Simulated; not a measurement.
## IrPt: 5 runs along one coordinate

System: IrPt (R-3m, 2 atoms in the cell).
Method: Kohn-Sham DFT of a periodic cell, PBEsol, built-in PAW, no spin polarisation.

The 5 runs differ only in the geometry, by an even scaling of the cell at fixed fractional positions. The structure derives from a Materials Project entry.

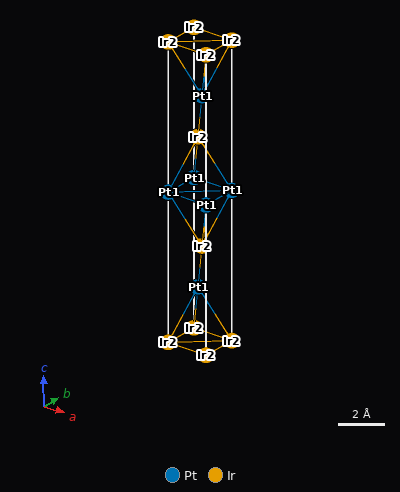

Figure 1. The structure of run 3 (ball-and-stick view of the cell 3 times as large as that of the calculation, set on its symmetry axes, seen slightly off an axis; atoms are numbered from 1 in the order of the input).

### Input of run 3
```yaml
crystal:
  lattice:
    - [1.4016465274, 0.8092409999, 4.5294971085]
    - [-1.4016465274, 0.8092409999, 4.5294971085]
    - [0.0, -1.6184819999, 4.5294971085]
  atoms:
    - { symbol: Pt, position: [0.5, 0.5, 0.5] }
    - { symbol: Ir, position: [0.0, 0.0, 0.0] }
hamiltonian:
  xc: pbesol
  pseudopotentials: { kind: paw }
kpoints:
  mp_grid: { grid: [11, 11, 11] }
scf:
  occupations: { method: fermi_dirac, width: 0.05 }
output:
  forces: true
  stress: true
  eigenvalues: true
```

Command:
```bash
dft run input.yaml --threads 2 --pin off --max-ram 5632MiB --backend cpu --events-out ev --progress --plain --runs-dir out
```

Run 4 differs from it as follows:
```diff
-    - [1.4016465274, 0.8092409999, 4.5294971085]
-    - [-1.4016465274, 0.8092409999, 4.5294971085]
-    - [0.0, -1.6184819999, 4.5294971085]
+    - [1.4107483833, 0.8144959588, 4.5589102516]
+    - [-1.4107483833, 0.8144959588, 4.5589102516]
+    - [0.0, -1.6289919177, 4.5589102516]
```

### Results, with one run withheld

```tsv
run	volume per atom (Å³)	free energy per atom, from the lowest run given (meV)	pressure (GPa)
1	14.204	0.00	8.22
2	15.111	13.60	−11.74
3	15.413	40.66	−16.84
4	15.715	?	?
5	16.017	120.68	−25.21
```

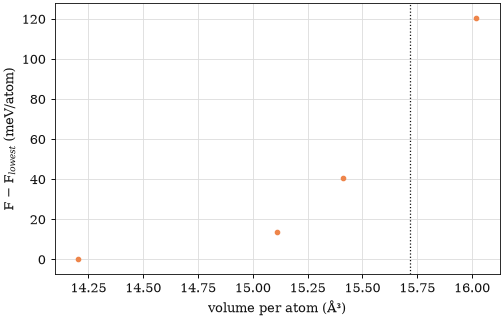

Figure 2. Free energy per atom of the runs given; the dotted line marks run 4.

Estimate the energy of run 4 from the others.

A quadratic polynomial in V^(−2/3) (the Birch–Murnaghan form), fitted to the 4 runs given, misses them by at most 0.20 meV per atom. With x = V^(−2/3) − 0.16324 Å⁻², it reads F = 17.596 − 10819 x + 1.156e+06 x² (meV per atom). At run 4 it gives 76.41 meV per atom, and the run itself gives 76.73. The slope of the fit gives a pressure −dF/dV of −21.37 GPa there, and the run prints −21.30 GPa. The two needn't agree exactly: the fit is approximate, and the printed stress is taken on a finite basis. The fit has its minimum at 14.533 Å³ per atom, where V d²F/dV² gives 319 GPa. Cell shape and fractional positions are held, so this is the stiffness under even scaling; the relaxed bulk modulus wasn't computed.

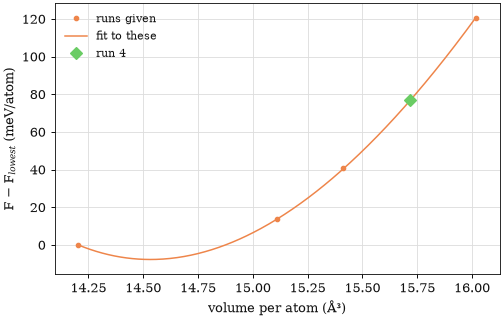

Figure 3. The fit and the withheld run.

### Output, shortened to warnings, some set-up lines, iterations and results (run 4)
```
Basis set: ecut = 420 eV, 627 PW (Γ), FFT grids on a1−a3, a2−a3, a3, exchange–correlation on 40×40×72 points (8 copies of the dense FFT grid, shifted against one another)
Symmetry: 12 space group operations
k-points: 146 of 1331
Initial density: superposition of atomic densities (neutral atoms: chi_scale 0, normalization atom), corrected by the library's trained network
[...]
SCF iter   1: F=—  HF=-24182.519926 eV  |F-HF|=—  |Δ(HF+E_count)|=         —  Δρ=7.99e-3  dr2=1.76e-2  ethr=1.77e-3  ⟨swp⟩=5.2  Hψ=12550  notcnv=0
SCF iter   2: F=—  HF=-24182.518121 eV  |F-HF|=—  |Δ(HF+E_count)|=   1.81e-3  Δρ=4.20e-3  dr2=5.86e-3  ethr=5.02e-5  ⟨swp⟩=2.0  Hψ=5238  notcnv=0
SCF iter   3: F=—  HF=-24182.516943 eV  |F-HF|=—  |Δ(HF+E_count)|=   1.18e-3  Δρ=5.76e-4  dr2=2.20e-4  ethr=1.67e-5  ⟨swp⟩=2.1  Hψ=4320  notcnv=0
SCF iter   4: F=—  HF=-24182.516907 eV  |F-HF|=—  |Δ(HF+E_count)|=   3.64e-5  Δρ=1.31e-4  dr2=1.67e-5  ethr=6.28e-7  ⟨swp⟩=1.1  Hψ=3238  notcnv=0
SCF iter   5: F=—  HF=-24182.516907 eV  |F-HF|=—  |Δ(HF+E_count)|=   1.49e-8  Δρ=3.54e-5  dr2=2.87e-7  ethr=4.78e-8  ⟨swp⟩=1.3  Hψ=3269  notcnv=0
SCF iter   6: F=-24182.516907 eV  HF=-24182.516907 eV  |F-HF|=3.86e-9  |Δ(HF+E_count)|=   4.38e-8  Δρ=6.96e-6  dr2=1.20e-8  ethr=2.86e-10  ⟨swp⟩=4.7  Hψ=11781  notcnv=0
SCF 1 converged in 6 iterations: F = -24182.516907 eV  dr2 = 1.20e-8
SCF converged after 6 iterations
Free energy (F): -24182.516907 eV
Harris-Foulkes:  -24182.516907 eV  (|F-HF|=3.86e-9)
Internal energy: -24182.487971 eV  (E = F + TS)
E sigma→0 (E₀):  -24182.502439 eV
Entropy (-TS):   -0.028936 eV (-14.468 meV/atom)
Fermi energy:    22.241796 eV
--- Per-component energies (eV) ---
  E_band       = -283.890624
  E_kinetic    = 1255.349733
  E_local      = -2708.561191  (includes V_loc(G=0)·N_el)
  E_nonlocal   = 278.361764
  E_hartree    = 1007.346603
  E_xc         = -524.510313
  E_vxc        = -599.018447  (∫ρ·V_xc dr)
  E_paw        = -18404.455024  (= ΣΔE_a)
  E_vpaw       = -524.712569  (= ΣTr[D̂ρ^β])
  E_aug_tail   = 0.000264  (compensation charges beyond the density's cutoff)
  E_ewald      = -5086.572073
  E_core_change = 0.552266  (= ΣΔE_core)
  E_smearing   = -0.028936  (= −TS)
  E_closure    = 0.000000  (closes the sum)
  Σ components = -24182.516907   (vs F -24182.516907, Δ=0.00e0)
--- Forces (eV/Å), atoms counted from 1 ---
  atom   1  Pt     0.00000000     0.00000000    -0.00000000
  atom   2  Ir    -0.00000000     0.00000000     0.00000000
  max |Σ_I F_I| component: 6.73e-29 eV/Å
--- Stress (GPa, compression-positive) ---
      -21.668377       0.000000       0.000000
        0.000000     -21.668377      -0.000000
        0.000000      -0.000000     -20.576518
  P = ⅓ Tr σ = -21.3044 GPa (-213.044 kbar)
```

Notes: Spin–orbit coupling is left out, which matters for Ir and Pt.
